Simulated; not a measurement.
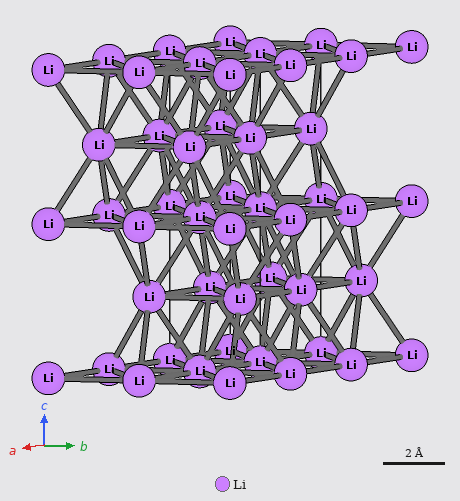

Reference structure: a symmetric starting cell of Li. A ball-and-stick model of the cell of the calculation, repeated 3 × 2 × 1 with one cell outlined, seen from a free direction.

Theory: DFT PBE, scalar-relativistic, plane waves, PAW. Set-up: plane-wave cutoff 420 eV; k-point mesh 15 × 15 × 4; occupations gaussian; smearing width 0.1 eV; no spin polarisation.

The variant: The cell is strained by −0.8 % along c and +2.2 % across it (volume +3.5 %), the atoms keeping their fractional coordinates. No relaxation follows. The starting cell wasn't computed here and needn't be at equilibrium, so pressure and forces aren't due to the change alone.

**Predict the response.**

Some distances before and after: Li–Li 3.034 → 3.100 Å, Li–Li 3.097 → 3.101 Å. The space group stays P6_3/mmc (No. 194). The pressure is −0.5 GPa (not all of it need come from the change, since the unchanged cell can be under pressure at this level too). All forces vanish by symmetry.

The changed structure in the same view:

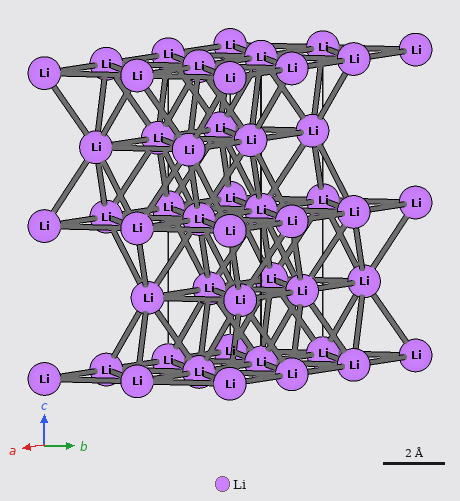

Time and hardware: the PBE single point behind this (4 atoms in its input) took 7.3 s on one thread (processor not recorded). Launch command: `dft run input.yaml --threads 1 --pin off --max-ram 1331MiB --backend cpu --events-out ev --progress --plain --runs-dir out`. The program was a development build.
